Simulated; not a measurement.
# Energy of AlGaN2 along a shift of atoms along one path

System: AlGaN2 (P1, 4 atoms in the cell).
Method: DFT r2SCAN, scalar-relativistic, plane waves, PAW, no spin polarisation.

The 6 runs differ only in the geometry, by a shift of atoms along one path in a fixed cell. The shift s is measured from run 4: N3 moves along the Cartesian direction (0.71, 0.71, 0.00), and Al1 and N4 with it in fixed proportion. The structure derives from a Materials Project entry.

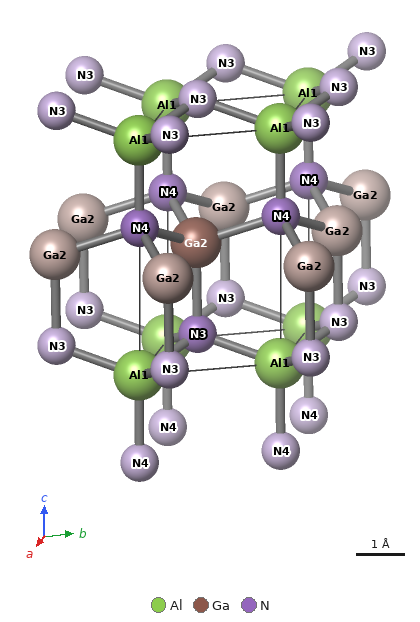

Figure 1. The structure of run 4 (ball-and-stick view of the cell of the calculation, seen slightly off an axis; neighbours outside the cell are drawn fainter; atoms are numbered from 1 in the order of the input). An atom can appear more than once, as a periodic image.

**Input of run 4**
```yaml
crystal:
  lattice:
    - [3.1452826441, 0.0, 0.0]
    - [-1.572641322, 2.7238946719, 0.0]
    - [0.0, 0.0, 5.09689373]
  atoms:
    - { symbol: Al, position: [-0.0105752006, -0.0077415841, 0.99926377] }
    - { symbol: Ga, position: [0.6663763942, 0.3331208392, 0.49717421] }
    - { symbol: "N", position: [0.6879433886, 0.3489089748, 0.11180364] }
    - { symbol: "N", position: [0.0005390733, 0.0003946291, 0.62815839] }
basis:
  ecutwfc: 500
kpoints:
  mp_grid: { grid: [12, 12, 6] }
hamiltonian:
  xc: r2scan
scf:
  occupations: { method: gaussian, width: 0.05 }
output:
  forces: true
  stress: true
  eigenvalues: true
```

Command:
```bash
dft run input.yaml --threads 2 --pin off --max-ram 5120MiB --backend cpu --events-out ev --progress --plain --runs-dir out
```

Lattice vectors (Å) and fractional positions of run 4:
```
   3.145283    0.000000    0.000000
  -1.572641    2.723895    0.000000
   0.000000    0.000000    5.096894
Al -0.010575 -0.007742  0.999264
Ga  0.666376  0.333121  0.497174
N   0.687943  0.348909  0.111804
N   0.000539  0.000395  0.628158
```

Run 5 differs from it as follows:
```diff
-    - { symbol: Al, position: [-0.0105752006, -0.0077415841, 0.99926377] }
-    - { symbol: Ga, position: [0.6663763942, 0.3331208392, 0.49717421] }
-    - { symbol: "N", position: [0.6879433886, 0.3489089748, 0.11180364] }
-    - { symbol: "N", position: [0.0005390733, 0.0003946291, 0.62815839] }
+    - { symbol: Al, position: [-0.0158628008, -0.0116123762, 0.99926377] }
+    - { symbol: Ga, position: [0.666231258, 0.3330145921, 0.49717421] }
+    - { symbol: "N", position: [0.6985817496, 0.3566967956, 0.11180364] }
+    - { symbol: "N", position: [0.00080861, 0.0005919436, 0.62815839] }
```

**Results, with one run withheld**

```tsv
run	shift s of N3 (Å)	free energy per atom, from the lowest run given (meV)	pressure (GPa)	gap on the mesh (eV)	force along the path (eV/Å)
1	−0.1800	63.77	1.92	3.33	4.913
2	−0.1500	32.58	0.86	3.35	3.437
3	−0.0900	0.00	−0.27	3.37	1.010
4	0.0000	9.65	0.07	3.35	−1.724
5	0.0300	?	?	?	?
6	0.0450	35.37	0.98	3.31	−2.827
```

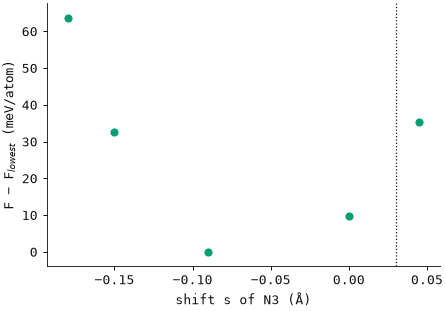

Figure 2. Free energy per atom of the runs given; the dotted line marks run 5.

Fit the runs given and predict run 5.

A cubic polynomial in the coordinate, fitted to the 5 runs given, misses them by at most 0.22 meV per atom. With x = s + 0.0750, it reads F = −3.0322 − 124.59 x + 4321.3 x² − 5160.3 x³ (meV per atom). At run 5 it gives 25.55 meV per atom, and the run itself gives 25.43. The slope of the fit gives a force −dF/ds of −2.449 eV/Å along the path (summed over the atoms that move), and the printed forces give −2.474 eV/Å. The fit has its minimum at s = −0.0602 Å. The gap on the mesh lies between 3.31 eV (run 6) and 3.37 eV (run 3); run 5 has 3.33 eV. These are gaps of this functional on this mesh, which can miss the band edges; they aren't the measured gap.

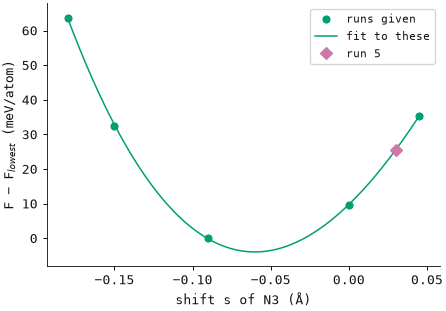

Figure 3. The fit and the withheld run.

**Output, shortened to warnings, some set-up lines, iterations and results (run 5)**
```
Basis set: ecut = 500 eV, 1099 PW (Γ), exchange–correlation on 96×96×160 points (64 copies of the dense FFT grid, shifted against one another)
Symmetry: 1 space group operations
k-points: 436 of 864 (time reversal used)
Initial density: superposition of atomic densities (neutral atoms: chi_scale 0, normalization atom), corrected by the library's trained network
[...]
SCF iter   1: F=—  HF=-5104.625962 eV  |F-HF|=—  |Δ(HF+E_count)|=         —  Δρ=9.90e-3  dr2=2.59e-2  dr2_τ=2.51e-1  ethr=1.77e-3  ⟨swp⟩=5.4  Hψ=37680  notcnv=0
SCF iter   2: F=—  HF=-5104.724684 eV  |F-HF|=—  |Δ(HF+E_count)|=   9.87e-2  Δρ=4.50e-3  dr2=5.51e-3  dr2_τ=2.08e-4  ethr=9.95e-5  ⟨swp⟩=2.1  Hψ=18385  notcnv=0
SCF iter   3: F=—  HF=-5104.724382 eV  |F-HF|=—  |Δ(HF+E_count)|=   3.02e-4  Δρ=2.79e-3  dr2=1.36e-3  dr2_τ=1.01e-4  ethr=2.12e-5  ⟨swp⟩=2.0  Hψ=14175  notcnv=0
SCF iter   4: F=—  HF=-5104.724296 eV  |F-HF|=—  |Δ(HF+E_count)|=   8.57e-5  Δρ=5.83e-4  dr2=1.48e-4  dr2_τ=4.44e-5  ethr=5.25e-6  ⟨swp⟩=3.0  Hψ=13054  notcnv=0
SCF iter   5: F=—  HF=-5104.724276 eV  |F-HF|=—  |Δ(HF+E_count)|=   1.98e-5  Δρ=1.50e-4  dr2=9.28e-6  dr2_τ=1.05e-6  ethr=5.71e-7  ⟨swp⟩=2.0  Hψ=12018  notcnv=0
SCF iter   6: F=—  HF=-5104.724275 eV  |F-HF|=—  |Δ(HF+E_count)|=   1.72e-6  Δρ=5.66e-5  dr2=1.10e-6  dr2_τ=1.86e-7  ethr=3.57e-8  ⟨swp⟩=2.0  Hψ=12010  notcnv=0
SCF iter   7: F=—  HF=-5104.724275 eV  |F-HF|=—  |Δ(HF+E_count)|=   5.65e-8  Δρ=2.39e-5  dr2=1.67e-7  dr2_τ=8.95e-9  ethr=4.23e-9  ⟨swp⟩=2.0  Hψ=10068  notcnv=0
SCF iter   8: F=-5104.724275 eV  HF=-5104.724275 eV  |F-HF|=6.08e-10  |Δ(HF+E_count)|=   1.92e-8  Δρ=3.60e-6  dr2=1.83e-9  dr2_τ=1.28e-10  ethr=3.85e-10  ⟨swp⟩=4.0  Hψ=24605  …
SCF 1 converged in 8 iterations: F = -5104.724275 eV  dr2 = 1.83e-9
SCF converged after 8 iterations
Free energy (F): -5104.724275 eV
Harris-Foulkes:  -5104.724275 eV  (|F-HF|=6.08e-10)
Internal energy: -5104.724275 eV  (E = F + TS)
E sigma→0 (E₀):  -5104.724275 eV
Fermi energy:    9.991253 eV
--- Per-component energies (eV) ---
  E_band       = -12.141712
  E_kinetic    = 407.769182
  E_local      = -2562.841507  (includes V_loc(G=0)·N_el)
  E_nonlocal   = 530.871983
  E_hartree    = 1168.308047
  E_xc         = -220.647711
  E_vxc        = -262.836231  (∫ρ·V_xc dr)
  E_paw        = -2739.852517  (= ΣΔE_a)
  E_vpaw       = -475.968530  (= ΣTr[D̂ρ^β])
  E_aug_tail   = -0.000007  (compensation charges beyond the density's cutoff)
  E_vtau       = 14.248191  (kinetic-family band-sum trace: ∫τ·v_τ [+ j·A + Jᵃ·Aᵃ] dr)
  E_ewald      = -1687.559437
  E_core_change = -0.772307  (= ΣΔE_core)
  E_smearing   = -0.000000  (= −TS)
  E_closure    = -0.000000  (closes the sum)
  Σ components = -5104.724275   (vs F -5104.724275, Δ=0.00e0)
--- Forces (eV/Å), atoms counted from 1 ---
  atom   1  Al     0.90741123     1.35262002    -0.21028057
  atom   2  Ga     0.09290862     0.09321491    -0.00142112
  atom   3  N     -0.95942087    -1.41147135     0.28538011
  atom   4  N     -0.04090968    -0.03436561    -0.07362529
  max |Σ_I F_I| component: 5.31e-5 eV/Å
--- Stress (GPa, compression-positive) ---
       -2.109120      -2.491383      -0.877905
       -2.491283       4.097620      -1.759256
       -0.878002      -1.759351      -0.101047
  P = ⅓ Tr σ = 0.6292 GPa (6.292 kbar)
```

Time and hardware: 6 timed runs behind this (r2SCAN single point; inputs of 4 atoms) took 33 to 36 s of wall time each (median 33 s), on 2 threads of Arm Neoverse V1. The hosts were shared with other jobs. The program was a development build.
